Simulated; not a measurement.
## Electronic structure of TaW₁₃S₂₈ (cell with a defect) in real space

Input

```
crystal:
  lattice:
    - [6.3082356461, -5.4630923225, 0.0]
    - [1.5770589115, 8.1946384838, 0.0]
    - [0.0, 0.0, 12.1452389668]
  atoms:
    - { symbol: Ta, position: [0.9523809524, 0.1904761905, 0.7498541533], spin: 0.143 }
    - { symbol: W, position: [0.6666666667, 0.3333333333, 0.7498541533] }
    - { symbol: W, position: [0.380952381, 0.4761904762, 0.7498541533] }
    - { symbol: W, position: [0.0952380952, 0.619047619, 0.7498541533] }
    - { symbol: W, position: [0.8095238095, 0.7619047619, 0.7498541533] }
    - { symbol: W, position: [0.5238095238, 0.9047619048, 0.7498541533] }
    - { symbol: W, position: [0.2380952381, 0.0476190476, 0.7498541533] }
    - { symbol: W, position: [0.1904761905, 0.2380952381, 0.2501458467] }
    - { symbol: W, position: [0.9047619048, 0.380952381, 0.2501458467] }
    - { symbol: W, position: [0.619047619, 0.5238095238, 0.2501458467] }
    - { symbol: W, position: [0.3333333333, 0.6666666667, 0.2501458467] }
    - { symbol: W, position: [0.0476190476, 0.8095238095, 0.2501458467] }
    - { symbol: W, position: [0.7619047619, 0.9523809524, 0.2501458467] }
    - { symbol: W, position: [0.4761904762, 0.0952380952, 0.2501458467] }
    - { symbol: S, position: [0.9523809524, 0.1904761905, 0.1204864599] }
    - { symbol: S, position: [0.6666666667, 0.3333333333, 0.1204864599] }
    - { symbol: S, position: [0.380952381, 0.4761904762, 0.1204864599] }
    - { symbol: S, position: [0.0952380952, 0.619047619, 0.1204864599] }
    - { symbol: S, position: [0.8095238095, 0.7619047619, 0.1204864599] }
    - { symbol: S, position: [0.5238095238, 0.9047619048, 0.1204864599] }
    - { symbol: S, position: [0.2380952381, 0.0476190476, 0.1204864599] }
    - { symbol: S, position: [0.1904761905, 0.2380952381, 0.6201982712], spin: 0.143 }
    - { symbol: S, position: [0.9047619048, 0.380952381, 0.6201982712], spin: 0.143 }
    - { symbol: S, position: [0.619047619, 0.5238095238, 0.6201982712] }
    - { symbol: S, position: [0.3333333333, 0.6666666667, 0.6201982712] }
    - { symbol: S, position: [0.0476190476, 0.8095238095, 0.6201982712] }
    - { symbol: S, position: [0.7619047619, 0.9523809524, 0.6201982712], spin: 0.143 }
    - { symbol: S, position: [0.4761904762, 0.0952380952, 0.6201982712] }
    - { symbol: S, position: [0.9523809524, 0.1904761905, 0.3798017288] }
    - { symbol: S, position: [0.6666666667, 0.3333333333, 0.3798017288] }
    - { symbol: S, position: [0.380952381, 0.4761904762, 0.3798017288] }
    - { symbol: S, position: [0.0952380952, 0.619047619, 0.3798017288] }
    - { symbol: S, position: [0.8095238095, 0.7619047619, 0.3798017288] }
    - { symbol: S, position: [0.5238095238, 0.9047619048, 0.3798017288] }
    - { symbol: S, position: [0.2380952381, 0.0476190476, 0.3798017288] }
    - { symbol: S, position: [0.1904761905, 0.2380952381, 0.8795135401], spin: 0.143 }
    - { symbol: S, position: [0.9047619048, 0.380952381, 0.8795135401], spin: 0.143 }
    - { symbol: S, position: [0.619047619, 0.5238095238, 0.8795135401] }
    - { symbol: S, position: [0.3333333333, 0.6666666667, 0.8795135401] }
    - { symbol: S, position: [0.0476190476, 0.8095238095, 0.8795135401] }
    - { symbol: S, position: [0.7619047619, 0.9523809524, 0.8795135401], spin: 0.143 }
    - { symbol: S, position: [0.4761904762, 0.0952380952, 0.8795135401] }
  host:
    lattice:
      - [3.154117823, 0.0, 0.0]
      - [-1.5770589115, 2.7315461613, 0.0]
      - [0.0, 0.0, 12.1452389668]
    atoms:
      - { symbol: W, position: [0.3333333333, 0.6666666667, 0.7498541533] }
      - { symbol: W, position: [0.6666666667, 0.3333333333, 0.2501458467] }
      - { symbol: S, position: [0.3333333333, 0.6666666667, 0.1204864599] }
      - { symbol: S, position: [0.6666666667, 0.3333333333, 0.6201982712] }
      - { symbol: S, position: [0.3333333333, 0.6666666667, 0.3798017288] }
      - { symbol: S, position: [0.6666666667, 0.3333333333, 0.8795135401] }
basis:
  ecutwfc: 420
  xc_grid: 2
kpoints:
  mp_grid: { grid: [2, 2, 2], shift: [0.0, 0.0, 0.0] }
hamiltonian:
  xc: pbe
  dispersion: d3bj
scf:
  occupations: { method: gaussian, width: 0.01 }
output:
  forces: true
  stress: false
  eigenvalues: true
  populations: true
  charged_corrections:
    defect_position: [0.95238095, 0.19047619, 0.74985415]
    epsilon: [[14.1708, 0.0, 0.0], [0.0, 14.1708, 0.0], [0.0, 0.0, 6.6521]]
  write_density: true
  write_potential: true
  elf: true
  volumetric_format: npy
magnetization:
  spin_polarized: true
relax:
  adjacent_minimum: "off"
  f_tol: 0.025
  max_steps: 45
```

Launched as:

```sh
dft run input.yaml --threads 4 --pin off --max-ram 10240MiB --backend cpu --events-out ev --progress --plain --runs-dir out
```

The fields are those of the run's last geometry, not of the input's.

Spin-polarised.

Level of theory: DFT PBE+D3(BJ), scalar-relativistic, plane waves, PAW.

Core electrons are frozen (PAW), and the valence fields are smoothed inside the atomic spheres.

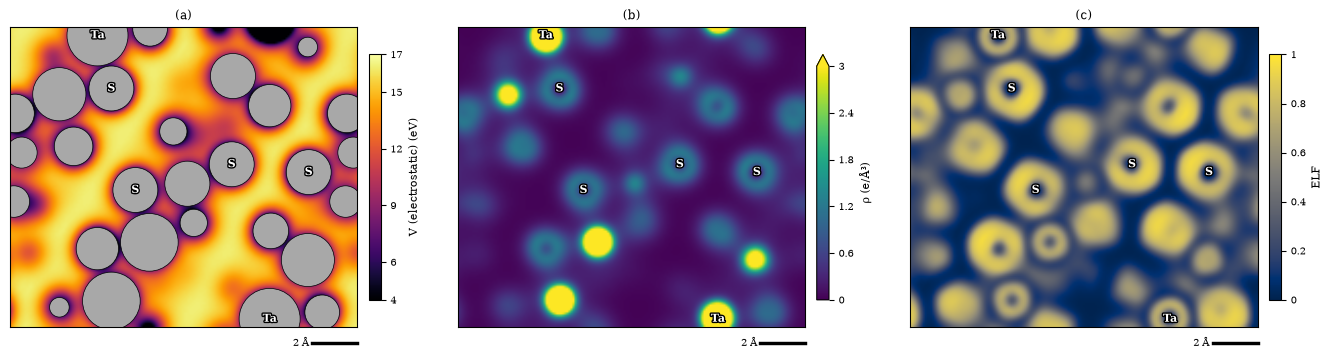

Figure 1. (a) electrostatic potential (local pseudopotential plus Hartree) felt by an electron; (b) valence pseudo-density; (c) electron localisation function on the (111) plane of the calculation cell. Grey discs cover the atomic cores in the potential map.

### What does the map show?

The plane passes through Ta and S nuclei.
Atoms just off the plane (W, 0.3 Å away and S, 0.3 Å away) can leave unmarked features too.
Ta–S (2.44 Å): ρ at the midpoint is about 0.57 e/Å³; the ELF peaks at about 0.85 in the valence shell of S, 0.8 Å from its nucleus, and is about 0.45 at the midpoint.
Between the atoms the lowest density in this plane is 0.02 e/Å³.
The features right at Ta lie inside the PAW spheres, where the map follows smoothed inner orbitals and isn't to be read closely.
Outside the cores the potential energy rises away from the atoms and is highest about 2.0 Å from the nearest atoms; its zero is arbitrary.

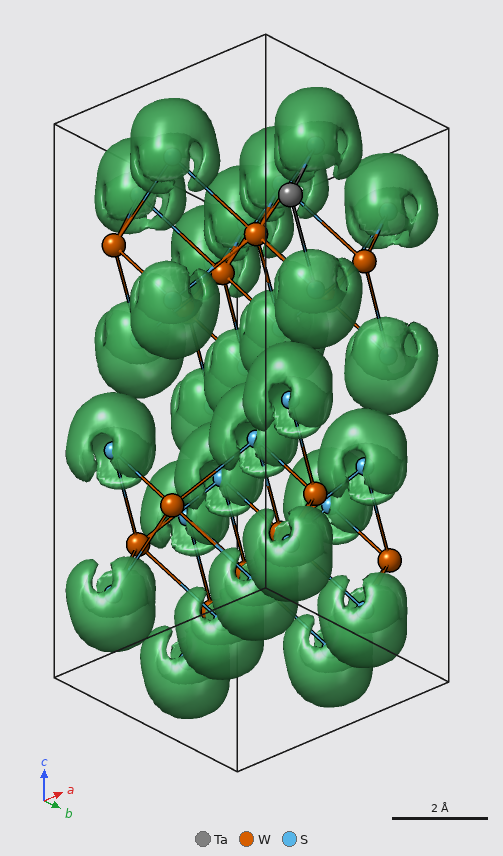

Figure 2. Isosurface of the ELF at 0.8 (green), seen at an oblique angle. Only the valence region is drawn (cores and ρ < 0.01 e/Å³ removed). Sticks mark near contacts.

### Identify the bonds, lone pairs and shells in this picture.

The surface consists of 28 regions wrapped around S (the valence shell of each), counted in one cell of 42 atoms. Any copies at cell faces, edges or corners count once. Along the contacts the grid gives the following. W–S (2.40 Å): the ELF peaks at about 0.85 in the valence shell of S, 0.8 Å from its nucleus, and is about 0.50 at the midpoint.

### Does the calculation make it a metal, or give it a gap?

It has no gap at the Fermi level in this calculation.

Run time: a run of the PBE+D3(BJ) relaxation behind this (42 atoms in its input) took 3.1 min on 4 threads of Arm Neoverse V1, with a peak memory of 3.5 GiB. The machine was shared, and the program was a development build.
